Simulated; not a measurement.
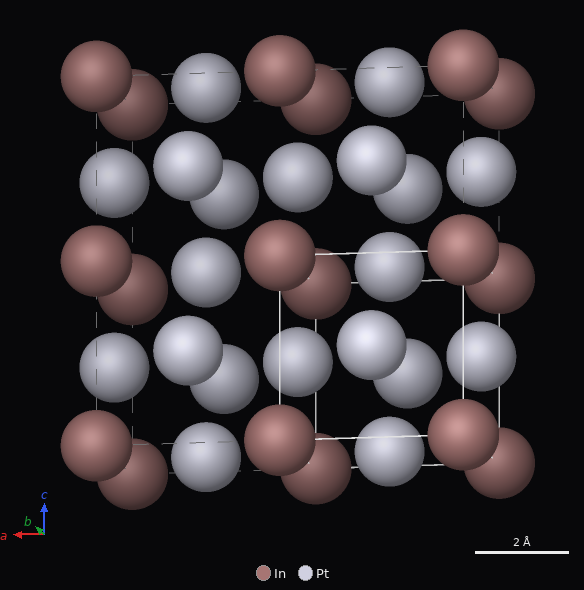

Spheres-only representation of a periodic structure, projected from a general direction. Solid lines give the conventional unit cell, repeated here 2×1×2 times.

- Composition: InPt3.
- It is primitive cubic, space group Pm-3m (No. 221).
- Prototype: Cu₃Au (L1₂) type.
- Counting shared atoms by their share gives 1 In, 3 Pt, or 4 atoms.
- Each In atom has twelve Pt in a cuboctahedral arrangement at about 2.9 Å around it. Each Pt has eight Pt and four In in a cuboctahedral arrangement (about 2.9 Å to Pt, 2.9 Å to In).

It derives from a structure as deposited in the Crystallography Open Database. Earlier steps of the study, as a rule a relaxation of our own, may have changed the cell and positions, so they can lie some per cent off the listed ones. It was run through an electronic-structure code as a DFT input.

The PBE single point with spin-orbit coupling behind this (4 atoms in its input) took 10 s of wall time on 4 threads of Intel Xeon 6975P-C (Granite Rapids), with a peak memory of 0.84 GiB. The host was shared, so the time is rough. The program was a development build.
